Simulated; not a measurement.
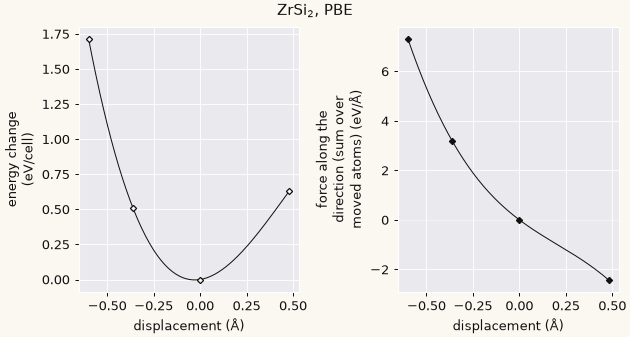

Computed with an electronic-structure code: one atom of a crystal moved along a line, all else fixed, by plane-wave density functional theory with PAW datasets, free energies less that of the undisturbed cell; scalar-relativistic. Level: PBE, no spin polarisation.

```json
{"setting": "wave cutoff", "value": "420 eV"}
{"setting": "k mesh", "value": "14×14×14"}
{"setting": "occupations", "value": "Gaussian"}
{"setting": "smearing width", "value": "0.15 eV"}
{"setting": "k shift", "value": "(0, 0, 0) (mesh steps)"}
{"setting": "start", "value": "relaxed"}
{"setting": "moved atom", "value": "5"}
{"setting": "direction", "value": "(0.7071, 0.7071, 0) (Cartesian unit vector)"}
```

The given structure:
```yaml
crystal:
  lattice:
    - [1.85259, -7.39401, 0.00000]
    - [1.85259, 7.39401, 0.00000]
    - [0.00000, 0.00000, 3.67907]
  atoms:
    - { symbol: Zr, position: [0.89467, 0.10533, 0.75000] }
    - { symbol: Zr, position: [0.10533, 0.89467, 0.25000] }
    - { symbol: Si, position: [0.55310, 0.44690, 0.75000] }
    - { symbol: Si, position: [0.44690, 0.55310, 0.25000] }
    - { symbol: Si, position: [0.25031, 0.74969, 0.75000] }
    - { symbol: Si, position: [0.74969, 0.25031, 0.25000] }
```

Caption: Energy change and force along the direction (sum over moved atoms) against displacement for ZrSi₂, space group Cmcm (No. 63).

The energy rises on both sides of the starting structure, which is therefore the lowest of these points. The energy change is 1.72 eV/cell at displacement −0.60 Å and 0.63 eV/cell at 0.48 Å; the lowest computed point is at displacement 0.00 Å (0.00 eV/cell). The force along the direction (sum over moved atoms) falls from 7.32 eV/Å at displacement −0.60 Å to −2.42 eV/Å at 0.48 Å, and changes sign near 0.00 Å.

Cost: 4 of the runs behind this (PBE single point; inputs of 6 atoms) took 81 s to 3.9 min of wall time each, on one thread of Arm Neoverse V1. Launch command: `dft run input.yaml --threads 1 --pin off --max-ram 2560MiB --backend cpu --events-out ev --progress --plain --runs-dir out`. The hosts were shared, and the program was a development build.
